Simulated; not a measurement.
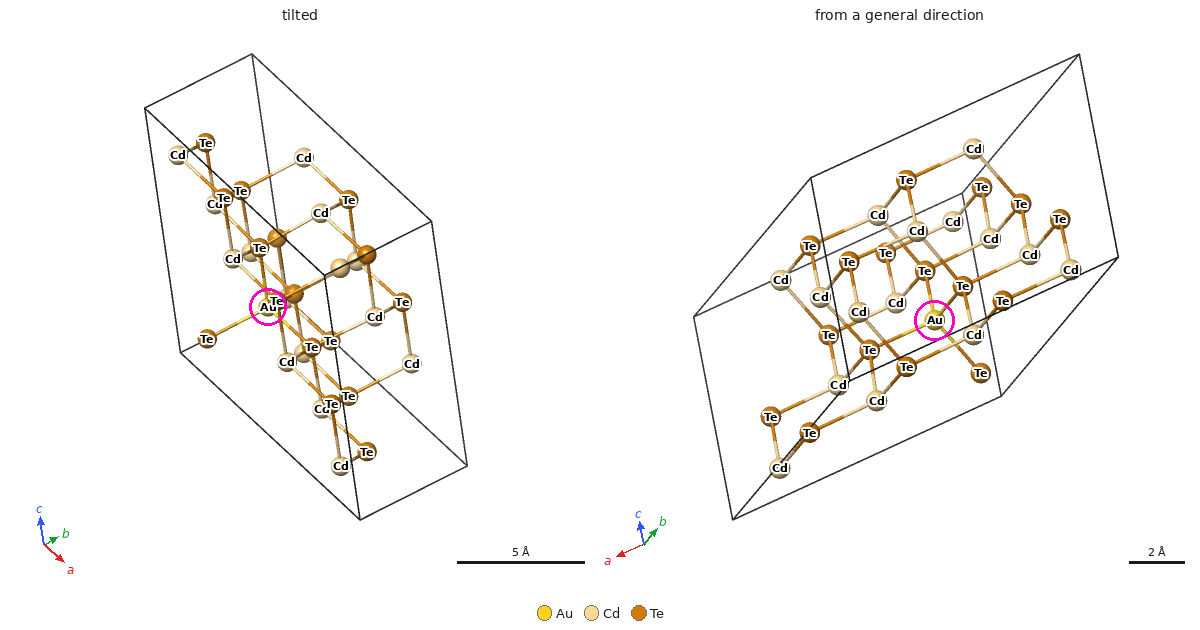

An orthographic ball-and-stick view of the structure, slightly off an axis and from a general direction. The edges of the supercell are marked. The host is CdTe, in a cell of 32 sites, and the cell carries a charge of -1. A ring marks the defect's site.

What defect is present?

Gold on a cadmium site (a substitutional impurity). It is bonded to four Te in a tetrahedral arrangement at about 2.7 Å.

The atoms were relaxed in the host's cell with DFT PBEsol, scalar-relativistic, plane waves, PAW.

Run time: the PBEsol relaxation behind this (32 atoms in its input) needed 82 s of wall time on 4 threads of AMD EPYC 9R45 (Zen 5), with a peak memory of 6.1 GiB. The machine was shared, and the program was a development build.
